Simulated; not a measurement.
**Field-gradient calculation of MoH₂Cl₂O₃ (part 2 of 2)**

The same run, continued: MoH₂Cl₂O₃ (Pmn2₁, 16 atoms in the cell); DFT, r2SCAN, plane-wave PAW, default files, scalar-relativistic, no spin polarisation; cutoff 500 eV, 3×6×3 k-mesh, Fermi–Dirac smearing of 0.02 eV. The structure derives from a Materials Project entry. It belongs to a series of runs on one base structure; here: functional r2SCAN.

Geometry of the input (Å; fractional positions):
```
9.2640  0.0000  0.0000
0.0000  3.9299  0.0000
0.0000  0.0000  7.8900
H  0.5849  0.8428  0.4526
H  0.4151  0.8428  0.4526
H  0.9151  0.1572  0.9526
H  0.0849  0.1572  0.9526
Mo 0.5000  0.6618  0.7949
Mo 0.0000  0.3382  0.2949
Cl 0.7464  0.7499  0.7362
Cl 0.2536  0.7499  0.7362
Cl 0.7536  0.2501  0.2362
Cl 0.2464  0.2501  0.2362
O  0.5000  0.7243  0.4956
O  0.0000  0.2757  0.9956
O  0.5000  0.6996  0.0098
O  0.0000  0.3004  0.5098
O  0.5000  0.2149  0.7648
O  0.0000  0.7851  0.2648
```

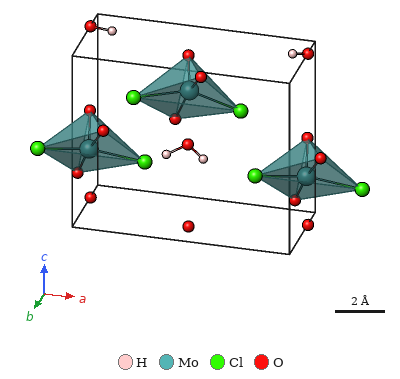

Fig. 1: The structure as given in the input (polyhedral view of the cell of the calculation, seen at an oblique angle; polyhedra are completed across the faces of the cell).

Output, continued
```
  k-point 1: bands = ["-62.9683", "-62.9683", "-36.5792", "-36.5792", "-36.3555", "-36.3555", "-36.1510", "-36.1510", "-20.0660", "-20.0646", "-17.8261", "-17.8258", "-16.8901", "-16.8894", "-13.4132", "-13.3943", "-13.2113", "-13.1759", "-7.0490", "-6.9862", "-4.3252", "-4.2935", "-3.3436", "-3.2908", "-2.9101", "-2.8579", "-2.8566", "-2.8536", "-2.4122", "-2.3709", "-2.0591", "-1.9842", "-1.5361", "-1.5027", "-1.4673", "-1.4412", "-1.4266", "-1.4218", "-1.0686", "-1.0354", "-0.6105", "-0.3797", "-0.3533", "-0.2732", "-0.2555", "-0.2378", "0.1010", "0.1060", "2.8006", "2.8233", "3.7548", "3.7969", "4.0053", "4.0100", "5.0449", "5.0862", "7.0021", "7.0865", "7.3814", "8.3701", "9.3228", "9.9591", "10.0670", "10.1472"]
  k-point 2: bands = ["-62.9680", "-62.9680", "-36.5810", "-36.5810", "-36.3717", "-36.3717", "-36.1503", "-36.1502", "-20.0616", "-20.0593", "-17.6172", "-17.6165", "-16.8850", "-16.8838", "-13.4017", "-13.3685", "-13.2018", "-13.1399", "-7.0646", "-6.9556", "-4.4385", "-4.3912", "-3.7902", "-3.7505", "-3.0980", "-2.9058", "-2.8854", "-2.8585", "-2.6613", "-2.5993", "-2.5620", "-2.5307", "-2.0982", "-1.8826", "-1.3763", "-1.2943", "-1.1731", "-1.1726", "-0.9328", "-0.8196", "-0.6038", "-0.2840", "-0.2241", "-0.1538", "-0.1391", "-0.1310", "-0.0650", "-0.0486", "2.9987", "3.0409", "3.7527", "3.8333", "3.8774", "3.9961", "5.4188", "5.5627", "7.0051", "7.4791", "7.8056", "9.1410", "9.2334", "10.3287", "10.4820", "10.5440"]
  k-point 15: bands = ["-62.9671", "-62.9671", "-36.5895", "-36.5895", "-36.4166", "-36.4166", "-36.1479", "-36.1479", "-20.0447", "-20.0446", "-16.9100", "-16.9100", "-16.8774", "-16.8772", "-13.3260", "-13.3252", "-13.1069", "-13.1053", "-6.9928", "-6.9858", "-5.5063", "-5.5048", "-4.3115", "-4.3004", "-3.7542", "-3.7510", "-3.6265", "-3.6243", "-3.0092", "-2.9706", "-2.7604", "-2.7527", "-2.2083", "-2.1202", "-1.4104", "-1.4079", "-1.2369", "-1.2299", "-0.7604", "-0.7433", "-0.4115", "-0.3888", "-0.2730", "-0.2517", "-0.1372", "-0.1370", "0.0831", "0.0896", "3.7173", "3.7485", "4.0406", "4.0620", "4.6153", "4.6600", "5.9850", "5.9978", "8.1981", "8.3777", "9.0085", "9.0555", "9.7600", "9.8293", "10.7653", "10.8568"]
--- Löwdin populations: 16 sites ---
  site symbol       q [e]
     0      H      0.5727
     1      H      0.5727
     2      H      0.5727
     3      H      0.5727
     4     Mo     12.4443
     5     Mo     12.4443
     6     Cl      7.2948
     7     Cl      7.2948
     8     Cl      7.2948
     9     Cl      7.2948
    10      O      6.6708
    11      O      6.6708
    12      O      6.3313
    13      O      6.3313
    14      O      6.5179
    15      O      6.5179
  spilling = 0.006266 (of n_electrons = 96.000000)
```

File populations.tsv
```
# site	symbol	l	j	q
# orbitals = lowdin
# n_electrons = 96.000000
# spilling = 0.006266
0	H	0_1S	-	0.572661
1	H	0_1S	-	0.572661
2	H	0_1S	-	0.572661
3	H	0_1S	-	0.572661
4	Mo	0_4S	-	1.980145
4	Mo	0_5S	-	0.402220
4	Mo	1_4P	-	5.968446
4	Mo	2_4D	-	4.093466
5	Mo	0_4S	-	1.980145
5	Mo	0_5S	-	0.402220
5	Mo	1_4P	-	5.968446
5	Mo	2_4D	-	4.093466
6	Cl	0_3S	-	1.920784
6	Cl	1_3P	-	5.374020
7	Cl	0_3S	-	1.920784
7	Cl	1_3P	-	5.374020
8	Cl	0_3S	-	1.920784
8	Cl	1_3P	-	5.374020
9	Cl	0_3S	-	1.920784
9	Cl	1_3P	-	5.374020
10	O	0_2S	-	1.632770
10	O	1_2P	-	5.038076
11	O	0_2S	-	1.632770
11	O	1_2P	-	5.038076
12	O	0_2S	-	1.849309
12	O	1_2P	-	4.481987
13	O	0_2S	-	1.849309
13	O	1_2P	-	4.481987
14	O	0_2S	-	1.787747
14	O	1_2P	-	4.730140
15	O	0_2S	-	1.787747
15	O	1_2P	-	4.730140
```

File rho_z.tsv
```
# z_ang	rho[e/angstrom^3]
# format = dft-planar-average/11
# lattice	9.263968000	0.000000000	0.000000000
# lattice	0.000000000	3.929883000	0.000000000
# lattice	0.000000000	0.000000000	7.889991000
# sites	16
# site	1	5.418365188	3.312203639	3.571341306
# site	1	3.845602812	3.312203639	3.571341306
# site	1	8.477586812	0.617679361	7.516336806
# site	1	0.786381188	0.617679361	7.516336806
# site	42	4.631984000	2.600792640	6.272014216
# site	42	0.000000000	1.329090360	2.327018716
# site	17	6.914848050	2.946999612	5.808374674
# site	17	2.349119950	2.946999612	5.808374674
# site	17	6.981103950	0.982883388	1.863379174
# site	17	2.282864050	0.982883388	1.863379174
# site	8	4.631984000	2.846465345	3.910350550
# site	8	0.000000000	1.083417655	7.855346050
# site	8	4.631984000	2.749157512	0.077266682
# site	8	0.000000000	1.180725488	4.022262182
# site	8	4.631984000	0.844339292	6.034588606
# site	8	0.000000000	3.085543708	2.089593106
0.000000	3.893236e-1
0.131500	3.659612e-1
0.263000	3.121018e-1
0.394500	2.396927e-1
0.525999	1.719537e-1
0.657499	1.275230e-1
0.788999	1.097525e-1
0.920499	1.149305e-1
1.051999	1.408052e-1
1.183499	1.859801e-1
1.314998	2.463622e-1
1.446498	3.144684e-1
1.577998	3.893441e-1
1.709498	4.758135e-1
1.840998	5.702024e-1
1.972498	6.540344e-1
2.103998	7.034973e-1
2.235497	7.011733e-1
2.366997	6.429883e-1
2.498497	5.425972e-1
2.629997	4.252026e-1
2.761497	3.137855e-1
2.892997	2.240943e-1
3.024497	1.668860e-1
3.155996	1.462462e-1
3.287496	1.603736e-1
3.418996	2.051384e-1
3.550496	2.708382e-1
3.681996	3.361214e-1
3.813496	3.790765e-1
3.944996	3.893236e-1
4.076495	3.659612e-1
4.207995	3.121018e-1
4.339495	2.396927e-1
4.470995	1.719537e-1
4.602495	1.275230e-1
4.733995	1.097525e-1
4.865494	1.149305e-1
4.996994	1.408052e-1
5.128494	1.859801e-1
5.259994	2.463622e-1
5.391494	3.144684e-1
5.522994	3.893441e-1
5.654494	4.758135e-1
5.785993	5.702024e-1
5.917493	6.540344e-1
6.048993	7.034973e-1
6.180493	7.011733e-1
6.311993	6.429883e-1
6.443493	5.425972e-1
6.574993	4.252026e-1
6.706492	3.137855e-1
6.837992	2.240943e-1
6.969492	1.668860e-1
7.100992	1.462462e-1
7.232492	1.603736e-1
7.363992	2.051384e-1
7.495491	2.708382e-1
7.626991	3.361214e-1
7.758491	3.790765e-1
```

File v_z.tsv
```
# z_ang	v_es[eV]	v_tot[eV]
# format = dft-planar-average/11
# xc	r2scan
# density_cutoff_ev	2000
# datasets	H=:simpson_from_first_knot:soft	Mo=:simpson_from_first_knot:soft:shift=0	Cl=:simpson_from_first_knot:soft:shift=0	O=:simpson_from_first_knot:soft:shift=0
# lattice	9.263968000	0.000000000	0.000000000
# lattice	0.000000000	3.929883000	0.000000000
# lattice	0.000000000	0.000000000	7.889991000
# sites	16
# site	1	5.418365188	3.312203639	3.571341306
# site	1	3.845602812	3.312203639	3.571341306
# site	1	8.477586812	0.617679361	7.516336806
# site	1	0.786381188	0.617679361	7.516336806
# site	42	4.631984000	2.600792640	6.272014216
# site	42	0.000000000	1.329090360	2.327018716
# site	17	6.914848050	2.946999612	5.808374674
# site	17	2.349119950	2.946999612	5.808374674
# site	17	6.981103950	0.982883388	1.863379174
# site	17	2.282864050	0.982883388	1.863379174
# site	8	4.631984000	2.846465345	3.910350550
# site	8	0.000000000	1.083417655	7.855346050
# site	8	4.631984000	2.749157512	0.077266682
# site	8	0.000000000	1.180725488	4.022262182
# site	8	4.631984000	0.844339292	6.034588606
# site	8	0.000000000	3.085543708	2.089593106
0.000000	3.458766e0	-3.905819e0
0.131500	3.933413e0	-3.217976e0
0.263000	4.598987e0	-2.323979e0
0.394500	5.419507e0	-1.297224e0
0.525999	6.254101e0	-3.170233e-1
0.657499	6.927842e0	4.093209e-1
0.788999	7.118480e0	5.650443e-1
0.920499	6.817281e0	6.609075e-2
1.051999	6.109087e0	-1.049715e0
1.183499	4.901849e0	-2.804778e0
1.314998	3.325272e0	-5.020844e0
1.446498	1.462136e0	-7.630267e0
1.577998	-5.730581e-1	-1.050801e1
1.709498	-2.450809e0	-1.305664e1
1.840998	-3.942891e0	-1.509550e1
1.972498	-4.861981e0	-1.633535e1
2.103998	-5.070236e0	-1.647883e1
2.235497	-4.530740e0	-1.573645e1
2.366997	-3.312965e0	-1.410438e1
2.498497	-1.629387e0	-1.176300e1
2.629997	2.181601e-1	-9.147508e0
2.761497	1.865139e0	-6.701128e0
2.892997	3.104479e0	-4.727636e0
3.024497	4.065990e0	-3.214087e0
3.155996	4.736330e0	-2.212052e0
3.287496	4.769004e0	-2.079753e0
3.418996	4.180190e0	-2.794174e0
3.550496	3.479601e0	-3.755461e0
3.681996	3.125280e0	-4.316927e0
3.813496	3.143916e0	-4.337862e0
3.944996	3.458766e0	-3.905819e0
4.076495	3.933413e0	-3.217976e0
4.207995	4.598987e0	-2.323979e0
4.339495	5.419507e0	-1.297224e0
4.470995	6.254101e0	-3.170233e-1
4.602495	6.927842e0	4.093209e-1
4.733995	7.118480e0	5.650443e-1
4.865494	6.817281e0	6.609075e-2
4.996994	6.109087e0	-1.049715e0
5.128494	4.901849e0	-2.804778e0
5.259994	3.325272e0	-5.020844e0
5.391494	1.462136e0	-7.630267e0
5.522994	-5.730581e-1	-1.050801e1
5.654494	-2.450809e0	-1.305664e1
5.785993	-3.942891e0	-1.509550e1
5.917493	-4.861981e0	-1.633535e1
6.048993	-5.070236e0	-1.647883e1
6.180493	-4.530740e0	-1.573645e1
6.311993	-3.312965e0	-1.410438e1
6.443493	-1.629387e0	-1.176300e1
6.574993	2.181601e-1	-9.147508e0
6.706492	1.865139e0	-6.701128e0
6.837992	3.104479e0	-4.727636e0
6.969492	4.065990e0	-3.214087e0
7.100992	4.736330e0	-2.212052e0
7.232492	4.769004e0	-2.079753e0
7.363992	4.180190e0	-2.794174e0
7.495491	3.479601e0	-3.755461e0
7.626991	3.125280e0	-4.316927e0
7.758491	3.143916e0	-4.337862e0
```

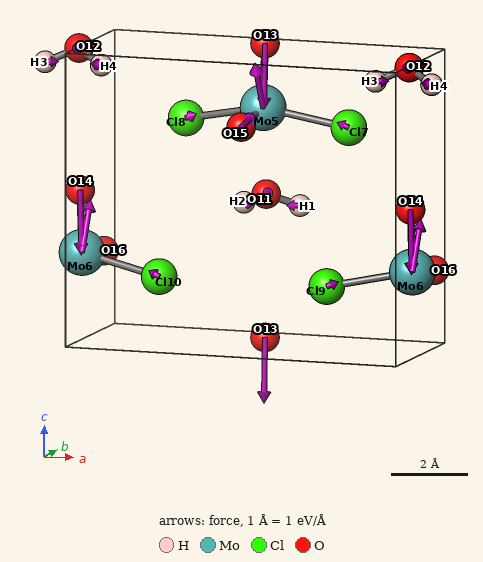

Fig. 2: Forces on the atoms as pink arrows (ball-and-stick view of the cell of the calculation, seen slightly off an axis; atoms are numbered from 1 in the order of the input). The largest act on O13, O14 (1.78 eV/Å); Mo5, Mo6 (1.50 eV/Å); O15, O16 (1.02 eV/Å). The geometry is not a stationary point of this energy.

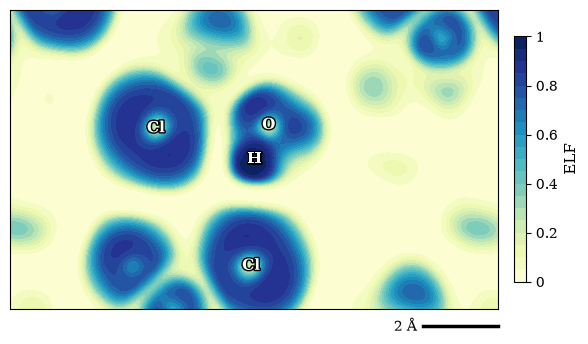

Fig. 3: ELF on the (111) plane of the conventional cell. The plane passes through H, Cl and O nuclei. The fields are those of the smooth PAW valence density.

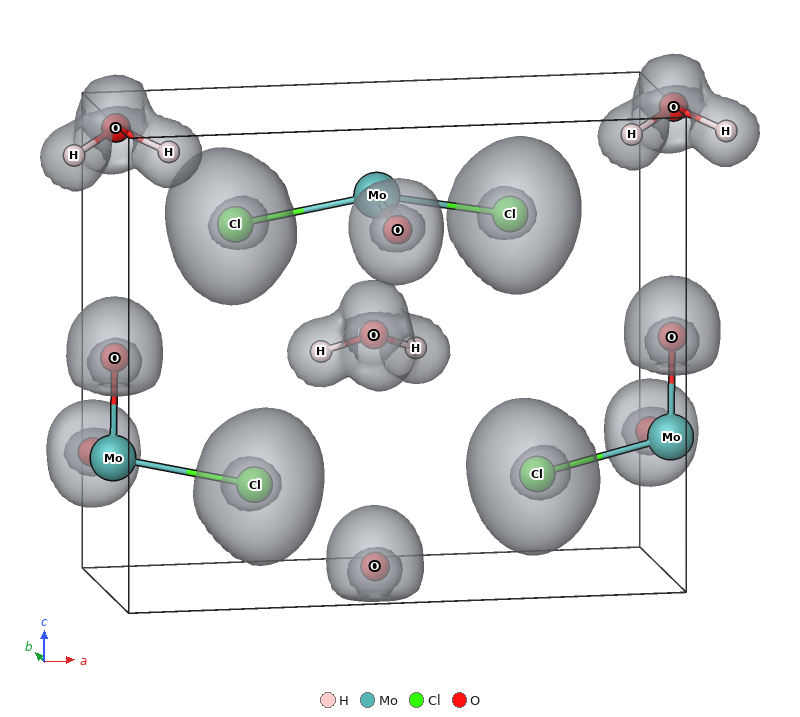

Fig. 4: Isosurface of the electron localisation function at 0.75 (grey), seen slightly off an axis. Core shells and regions of very low density are left out. Sticks mark near contacts. The outline is the cell set on symmetry axes. Along the contacts the grid gives the following. Mo–O (1.70 Å): the ELF peaks at about 0.75 in the valence shell of O, 0.5 Å from its nucleus, and drops to about 0.35 between the two atoms.

The run behind this (16 atoms in its input) took 82 s of wall time on one thread of Arm Neoverse V2. Launch command: `dft run input.yaml --threads 1 --pin off --max-ram 2560MiB --backend cpu --events-out ev --progress --plain --runs-dir out`. The host was shared, and the program was a development build.
